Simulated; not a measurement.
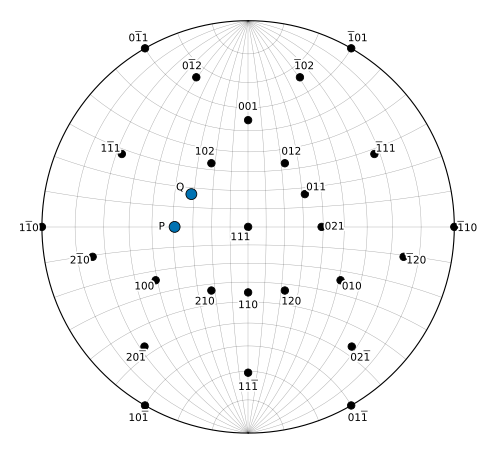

Crystal: AlAs, a calculation's input that goes back to an entry of the Crystallography Open Database (an earlier step may have relaxed or displaced it). Stereographic projection of plane normals (upper hemisphere) centred on (1 1 1). All values are computed from the atomic coordinates in the standard setting (tolerance 0.002 Å).

a = 5.661 Å, b = 5.661 Å, c = 5.661 Å, α = 90.00°, β = 90.00°, γ = 90.00°.

### Index the poles marked P, Q.

P is (2 0 1), 39.2° from the centre; Q is (1 0 1), 35.3° from the centre.

### What is the angle between the normals of (−1 2 0) and (0 −1 1), and what are their d_hkl = 1/|g|?

129.2°; d = 2.532 Å and 4.003 Å.

The calculation behind this (2 atoms in its input) needed 15 s of wall time on one thread (processor not recorded). The program was a development build.
